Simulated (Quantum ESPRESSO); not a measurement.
# Single-point calculation of Ir (part 2 of 2)

The same run, continued: Ir (Fm-3m, 1 atom in the cell); Kohn-Sham DFT of a periodic cell, PBEsol, GBRV 1.5 PBEsol, no spin polarisation (Quantum ESPRESSO 7.5); cutoff 612.26 eV, 12×12×12 k-mesh, fermi-dirac of 0.05 eV. The structure derives from an entry of the Crystallography Open Database. The volume is scaled by 0.96.

Geometry of the input (Å; fractional positions):
```
0.0000  1.8897  1.8897
1.8897  0.0000  1.8897
1.8897  1.8897  0.0000
Ir 0.0000  0.0000  0.0000
```

Log, continued:
```
   -23.9595 -23.2850 -23.2831  17.9475  21.8682  22.4098  23.0252  27.0208
    27.0276  36.1669  37.0152  40.7442  46.1110

          k =-0.2946-0.4125 0.4125 (   463 PWs)   bands (ev):

   -24.0516 -23.3116 -23.2867  17.9346  21.7077  22.2250  24.2636  27.2765
    28.3069  34.0925  37.0057  40.0244  45.5140

          k =-0.2357-0.3536 0.3536 (   459 PWs)   bands (ev):

   -24.0317 -23.3203 -23.2723  17.9516  21.7797  22.2205  24.0687  26.7808
    28.3021  34.6406  37.0066  40.1712  45.1630

          k =-0.1768-0.2946 0.2946 (   467 PWs)   bands (ev):

   -23.9049 -23.3083 -23.2436  17.9451  22.0378  22.4094  22.6393  25.7828
    27.3858  36.9354  37.1719  41.2141  46.1217

          k =-0.1179-0.2357 0.2357 (   466 PWs)   bands (ev):

   -23.7025 -23.2781 -23.2080  17.5302  21.4265  22.4211  22.7042  24.7522
    26.3081  36.9973  39.4948  42.9016  47.6697

          k =-0.0589-0.1768 0.1768 (   475 PWs)   bands (ev):

   -23.4774 -23.2362 -23.1752  16.5108  21.2673  22.6216  22.7591  24.2644
    25.4610  36.9993  41.4520  42.7296  46.8689

          k =-0.0000-0.1179 0.1179 (   477 PWs)   bands (ev):

   -23.2947 -23.1894 -23.1540  15.5106  21.6126  22.4209  22.4771  24.5195
    25.0842  36.9999  41.1759  43.2453  45.9770

          k = 0.2357 0.0000-0.0000 (   471 PWs)   bands (ev):

   -23.3764 -23.2290 -23.2290  16.2960  20.9177  23.0622  23.0622  23.6658
    25.4906  36.9997  42.5984  43.9523  46.0315

          k = 0.2946 0.0589-0.0589 (   471 PWs)   bands (ev):

   -23.5289 -23.2696 -23.2637  17.2017  20.5038  22.7968  23.4572  24.1303
    25.8149  36.9992  42.6081  44.0168  46.0334

          k = 0.3536 0.1179-0.1179 (   462 PWs)   bands (ev):

   -23.7200 -23.3081 -23.3049  18.1418  20.4849  22.1409  23.4766  25.5659
    26.4709  36.9975  40.2453  43.6408  45.6277

          k = 0.4125 0.1768-0.1768 (   462 PWs)   bands (ev):

   -23.8864 -23.3624 -23.3257  18.5261  21.1103  21.8578  23.2282  27.1645
    27.5023  36.9416  37.1959  42.1549  44.7769

          k =-0.2357-0.4714 0.4714 (   458 PWs)   bands (ev):

   -23.9847 -23.4128 -23.3265  18.5830  21.1191  22.7209  22.9707  27.3404
    29.6328  34.2493  37.0053  41.3906  44.6447

          k =-0.1768-0.4125 0.4125 (   458 PWs)   bands (ev):

   -23.9928 -23.4438 -23.3072  18.6593  21.1431  22.8490  23.0831  26.7570
    30.2567  33.9697  37.0049  41.2982  43.8841

          k =-0.1179-0.3536 0.3536 (   461 PWs)   bands (ev):

   -23.9123 -23.4436 -23.2727  18.7619  21.4120  22.2341  22.9250  25.6653
    29.1572  36.4510  37.0223  41.8328  43.6004

          k =-0.0589-0.2946 0.2946 (   465 PWs)   bands (ev):

   -23.7697 -23.4053 -23.2322  18.5503  21.0674  21.9474  23.2037  24.4754
    27.8613  36.9956  39.1908  43.0179  44.5245

          k = 0.0000-0.2357 0.2357 (   475 PWs)   bands (ev):

   -23.6105 -23.3295 -23.1965  17.5779  20.9076  22.4169  23.3756  23.7538
    26.5182  36.9984  40.9004  43.8211  46.1691

          k = 0.3536 0.0000 0.0000 (   456 PWs)   bands (ev):

   -23.6014 -23.3158 -23.3158  17.7501  19.9534  22.9978  24.2271  24.2271
    26.0228  36.9990  44.0904  44.6838  44.6838

          k = 0.4125 0.0589-0.0589 (   460 PWs)   bands (ev):

   -23.7335 -23.3657 -23.3560  18.3490  19.6307  22.7435  24.5975  25.5264
    26.5413  36.9980  41.7480  43.5361  44.1654

          k = 0.4714 0.1179-0.1179 (   459 PWs)   bands (ev):

   -23.8543 -23.4359 -23.3796  18.7231  19.8029  22.4228  24.4391  27.2467
    27.7063  36.9907  38.1711  42.7603  42.9169

          k =-0.1768-0.5303 0.5303 (   459 PWs)   bands (ev):

   -23.9206 -23.5195 -23.3804  18.8960  20.2930  22.3352  24.1295  27.4344
    30.3991  34.7684  37.0053  41.7684  42.9248

          k =-0.1179-0.4714 0.4714 (   458 PWs)   bands (ev):

   -23.9182 -23.5915 -23.3583  19.1833  20.6081  22.3359  23.8681  26.8410
    31.8943  33.7058  37.0033  40.6842  44.3873

          k =-0.0589-0.4125 0.4125 (   458 PWs)   bands (ev):

   -23.8673 -23.6127 -23.3190  19.5740  20.8718  21.7756  23.7258  25.7763
    30.5422  36.3948  37.0162  40.0993  44.1525

          k = 0.0000-0.3536 0.3536 (   463 PWs)   bands (ev):

   -23.8173 -23.5406 -23.2729  19.5809  20.9390  21.3551  23.6316  24.7669
    29.3738  36.9908  38.2384  41.3389  43.8241

          k = 0.4714 0.0000-0.0000 (   472 PWs)   bands (ev):

   -23.8172 -23.4018 -23.4018  18.2913  19.1219  23.9977  25.7048  25.7048
    26.5996  36.9974  41.7705  41.7705  43.3669

          k = 0.5303 0.0589-0.0589 (   462 PWs)   bands (ev):

   -23.9011 -23.4560 -23.4303  18.3294  18.9555  24.2207  25.8636  27.2339
    27.5202  36.9937  38.9823  40.6666  41.9126

          k =-0.1179-0.5893 0.5893 (   466 PWs)   bands (ev):

   -23.9318 -23.5463 -23.4340  18.5007  19.2539  23.7598  25.5321  27.5461
    30.3785  35.6290  37.0070  40.6008  40.7351

          k =-0.0589-0.5303 0.5303 (   465 PWs)   bands (ev):

   -23.8880 -23.6616 -23.4120  18.8333  19.9026  23.0522  25.0959  27.0589
    33.0360  33.5821  37.0003  39.1400  42.1722

          k =-0.0000-0.4714 0.4714 (   456 PWs)   bands (ev):

   -23.7780 -23.7728 -23.3700  19.3404  20.5931  22.1294  24.5242  26.2676
    31.5000  36.7221  36.9894  37.7508  44.5036

          k = 0.5893 0.0000-0.0000 (   460 PWs)   bands (ev):

   -23.9695 -23.4643 -23.4643  17.9815  18.5752  26.4432  27.0560  27.1754
    27.1754  36.9911  39.1117  39.1117  39.6238

          k =-0.0589-0.6482 0.6482 (   460 PWs)   bands (ev):

   -23.9944 -23.5084 -23.4729  18.0025  18.5921  25.8453  26.7876  27.6960
    29.5423  36.5946  37.0318  38.8006  39.1142

          k = 0.0000-0.5893 0.5893 (   464 PWs)   bands (ev):

   -23.9551 -23.5909 -23.4538  18.3310  19.0651  24.5159  26.1745  27.4372
    32.1089  34.4460  37.0005  38.7551  40.0200

          k =-0.7071 0.0000 0.0000 (   468 PWs)   bands (ev):

   -24.0242 -23.4871 -23.4871  17.7895  18.3858  27.2314  27.8793  27.8793
    27.9870  36.9525  37.5869  37.9800  37.9800

          k = 0.2357 0.1179 0.0000 (   473 PWs)   bands (ev):

   -23.4618 -23.2560 -23.1981  16.6383  20.9680  22.7233  23.0712  23.9860
    25.6058  36.9994  42.3016  42.9805  46.1349

          k = 0.2946 0.1768-0.0589 (   471 PWs)   bands (ev):

   -23.6456 -23.3175 -23.2261  17.7203  20.7806  22.3099  23.2938  24.4205
    26.4583  36.9982  40.6954  43.7856  46.2977

          k = 0.3536 0.2357-0.1179 (   466 PWs)   bands (ev):

   -23.8328 -23.3627 -23.2628  18.3811  21.4078  21.7833  23.0539  25.5693
    27.6523  36.9916  38.2236  42.3523  45.0541

          k =-0.2946-0.4125 0.5303 (   462 PWs)   bands (ev):

   -23.9693 -23.3887 -23.2949  18.4566  21.3890  22.6091  22.8934  26.6671
    28.9603  35.3073  37.0081  41.2826  44.2922

          k =-0.2357-0.3536 0.4714 (   462 PWs)   bands (ev):

   -24.0190 -23.3967 -23.3079  18.4310  21.2520  22.6691  23.4106  27.0641
    29.9136  33.6504  37.0048  40.9545  44.3723

          k = 0.3536 0.1179 0.0000 (   466 PWs)   bands (ev):

   -23.6545 -23.3462 -23.2863  18.0598  20.1214  22.3475  24.2211  24.4834
    26.4875  36.9985  41.8928  44.2605  45.3035

          k = 0.4125 0.1768-0.0589 (   464 PWs)   bands (ev):

   -23.7930 -23.4168 -23.3194  18.8254  20.1659  21.7992  24.1875  25.6629
    27.7528  36.9957  39.4086  43.0935  43.6483

          k =-0.2357-0.4714 0.5893 (   463 PWs)   bands (ev):

   -23.9008 -23.4752 -23.3489  19.0422  20.6755  21.6882  23.8727  26.7929
    29.4393  36.1387  37.0138  42.3987  42.7450

          k =-0.1768-0.4125 0.5303 (   464 PWs)   bands (ev):

   -23.9482 -23.5196 -23.3550  19.1507  20.6505  22.3071  23.5773  27.0021
    31.4968  33.5121  37.0040  41.7971  42.9326

          k =-0.1179-0.3536 0.4714 (   465 PWs)   bands (ev):

   -23.9264 -23.5372 -23.3342  19.3138  20.7189  22.1510  23.5305  26.4645
    30.7824  34.8357  37.0055  41.4005  43.0942

          k =-0.0589-0.2946 0.4125 (   463 PWs)   bands (ev):

   -23.8501 -23.5095 -23.2962  19.4024  21.0992  21.1110  23.7499  25.4189
    29.3571  36.9804  37.5818  41.7526  43.3467

          k = 0.0000-0.2357 0.3536 (   464 PWs)   bands (ev):

   -23.7490 -23.4289 -23.2555  18.8297  20.5379  21.7105  23.9993  24.3046
    27.8975  36.9965  39.8080  43.1580  44.2228

          k = 0.4714 0.1179-0.0000 (   464 PWs)   bands (ev):

   -23.8285 -23.4356 -23.3851  18.6500  19.3687  22.8225  25.6860  25.6982
    27.6500  36.9961  40.0641  41.5532  43.2470

          k =-0.1768-0.5303 0.6482 (   463 PWs)   bands (ev):

   -23.8910 -23.5153 -23.4121  18.8874  19.5683  22.5776  25.2822  26.9156
    29.5652  36.9136  37.1360  40.6521  42.1475

          k =-0.1179-0.4714 0.5893 (   463 PWs)   bands (ev):

   -23.8952 -23.6091 -23.4137  19.1191  20.0818  22.3206  24.7505  27.1742
    32.1946  34.1172  37.0032  40.3414  41.7339

          k =-0.0589-0.4125 0.5303 (   461 PWs)   bands (ev):

   -23.8460 -23.6878 -23.3871  19.5489  20.4777  21.8914  24.3349  26.6502
    31.9822  35.2261  37.0023  39.0578  43.0274

          k = 0.0000-0.3536 0.4714 (   471 PWs)   bands (ev):

   -23.8314 -23.6509 -23.3429  20.0674  20.6646  21.0915  24.2021  25.8195
    30.6756  36.9738  37.4188  38.9741  43.7677

          k =-0.1179-0.5893 0.7071 (   461 PWs)   bands (ev):

   -23.9473 -23.5005 -23.4612  18.3251  18.8669  24.3791  26.5310  27.1731
    29.3791  36.9693  37.5010  38.9461  40.7765

          k =-0.0589-0.5303 0.6482 (   464 PWs)   bands (ev):

   -23.9344 -23.5832 -23.4655  18.5753  19.2240  23.7745  25.8515  27.5719
    31.8714  35.1446  37.0045  38.5888  40.2660

          k =-0.0000-0.4714 0.5893 (   460 PWs)   bands (ev):

   -23.8610 -23.6910 -23.4363  19.0071  19.9334  22.7883  25.0582  27.2066
    33.1857  34.4984  36.9957  38.0834  41.4006

          k =-0.7071 0.1179-0.0000 (   460 PWs)   bands (ev):

   -23.9893 -23.5242 -23.4896  18.1230  18.6922  25.3118  26.6071  27.8809
    30.6998  36.0610  37.0197  37.8269  39.3375

          k =-0.2357-0.4714 0.7071 (   467 PWs)   bands (ev):

   -23.8434 -23.5273 -23.3546  19.6036  20.0707  21.3023  24.9187  25.7035
    29.4528  36.9890  38.1234  40.6796  43.1160

          k =-0.1768-0.4125 0.6482 (   463 PWs)   bands (ev):

   -23.8669 -23.6096 -23.3920  19.8291  20.3506  21.2564  24.5328  26.6085
    31.1763  35.9535  37.0096  39.8278  42.3821

          k =-0.1179-0.3536 0.5893 (   464 PWs)   bands (ev):

   -23.8723 -23.6405 -23.4081  20.0532  20.0578  21.6673  24.2143  26.9511
    33.2815  33.4379  37.0027  40.2415  41.6855

          k =-0.1179-0.4714 0.7071 (   471 PWs)   bands (ev):

   -23.8852 -23.5986 -23.4521  19.2045  19.7213  22.2756  25.3551  27.1669
    31.5003  36.4687  37.0284  38.2447  41.2315

          k =-0.0589-0.4125 0.6482 (   463 PWs)   bands (ev):

   -23.8331 -23.6905 -23.4667  19.4632  20.2831  21.8192  24.6199  27.5204
    33.6233  34.8033  36.9984  37.8408  40.6743

          k = 0.0000-0.3536 0.5893 (   464 PWs)   bands (ev):

   -23.7947 -23.7308 -23.4404  19.7957  20.7624  21.0731  24.4445  27.1651
    32.5941  36.7146  36.8930  37.0978  41.4824

          k =-0.7071 0.2357 0.0000 (   462 PWs)   bands (ev):

   -23.8931 -23.6246 -23.4947  18.9600  19.5946  22.9814  25.1786  27.8841
    33.3903  35.1455  37.0115  37.1666  40.0018

          k =-0.7071 0.3536 0.0000 (   464 PWs)   bands (ev):

   -23.7599 -23.7599 -23.4972  19.5405  21.0471  21.0471  24.3052  27.8856
    34.8913  35.6695  35.6695  37.0108  40.1203

     the Fermi energy is    26.3077 ev

!    total energy              =    -181.66158468 Ry
     estimated scf accuracy    <          3.9E-11 Ry
     smearing contrib. (-TS)   =      -0.00031615 Ry
     internal energy E=F+TS    =    -181.66126853 Ry

     The total energy is F=E-TS. E is the sum of the following terms:
     one-electron contribution =      -3.66455970 Ry
     hartree contribution      =      16.71542191 Ry
     xc contribution           =     -50.27305810 Ry
     ewald contribution        =    -144.43907264 Ry

     convergence has been achieved in   8 iterations

     Computing stress (Cartesian axis) and pressure

     negative rho (up, down):  3.133E-01 0.000E+00
          total   stress  (Ry/bohr**3)                   (kbar)     P=      166.85
   0.00113425  -0.00000000  -0.00000000          166.85       -0.00       -0.00
  -0.00000000   0.00113425  -0.00000000           -0.00      166.85       -0.00
  -0.00000000  -0.00000000   0.00113425           -0.00       -0.00      166.85

=------------------------------------------------------------------------------=
   JOB DONE.
=------------------------------------------------------------------------------=
```

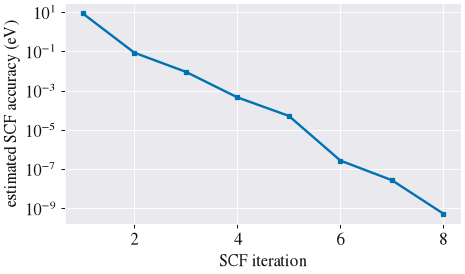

*Convergence of the self-consistent field: estimated SCF accuracy against the iteration.*

The field takes 8 iterations in all.

Results in brief:

| quantity | value |
| --- | --- |
| outcome | converged |
| space group (tolerance 0.01 Å) | Fm-3m (225) |
| electrons treated | 15 |
| free energy | −2471.6318 eV |
| Fermi energy | 26.308 eV |
| gap on the k-point mesh | none (metallic) |
| pressure | 16.69 GPa |
| wall time | 3.7 s (CPU time 6.9 s) |
| peak memory | 0.14 GiB |

Remarks:

Notes on the run: negative rho. Spin–orbit coupling is left out, which matters for Ir. The cell is under a pressure of 16.7 GPa at this level, so it is not at its volume of zero pressure.

Hardware used: 2 MPI ranks of Intel Xeon 6975P-C (Granite Rapids). The host was shared with other jobs.
